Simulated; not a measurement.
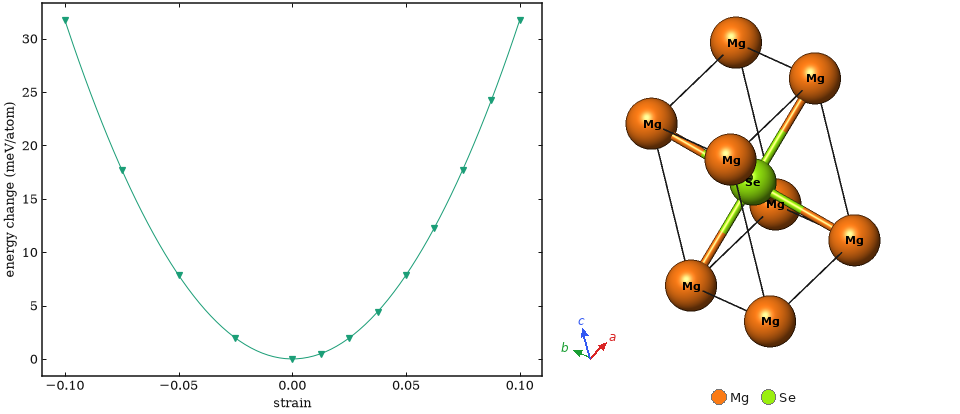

The plot gives the computed energy change against strain for MgSe, space group Fm-3m (No. 225). The cell is drawn beside the plot.

Cell as given: a = 3.854 Å, b = 3.854 Å, c = 3.854 Å, α = 60.00°, β = 60.00°, γ = 60.00°; 2 atoms.

Calculation: homogeneous strain of a crystal along one Voigt pattern with engineering shear, fractional coordinates fixed, by plane-wave density functional theory with PAW datasets, free energies less that of the undisturbed cell; scalar-relativistic. Level: r2SCAN, no spin polarisation.

```json
{"setting": "wave cutoff", "value": "500 eV"}
{"setting": "k mesh", "value": "8×8×8"}
{"setting": "occupations", "value": "Gaussian"}
{"setting": "smearing width", "value": "0.05 eV"}
{"setting": "k shift", "value": "(0, 0, 0) (mesh steps)"}
{"setting": "start", "value": "as given"}
{"setting": "strain pattern", "value": "(0, 0, 0, 0, 0, 1) (xx yy zz yz xz xy with engineering shear)"}
```

The points at strain −0.075, −0.025, 0.05 and 0.1 follow from computed ones by symmetry.

Tabulate the plotted points.

```tsv
strain	energy change (meV/atom)
-0.1000	31.73
-0.0750	17.74
-0.0500	7.85
-0.0250	1.96
0.0000	0.00
0.0125	0.49
0.0250	1.96
0.0375	4.41
0.0500	7.85
0.0625	12.29
0.0750	17.74
0.0875	24.21
0.1000	31.73
```

Caveats: reference crystal is not relaxed.

Time and hardware: 8 of the runs behind this (r2SCAN single point; inputs of 2 atoms) took 4.3 to 8.7 s of wall time each (median 6.6 s), on one thread of Arm Neoverse V1 or Arm Neoverse V2. Launch command: `dft run input.yaml --threads 1 --pin off --max-ram 2560MiB --backend cpu --events-out ev --progress --plain --runs-dir out`. The hosts were shared with other jobs. The program was a development build.
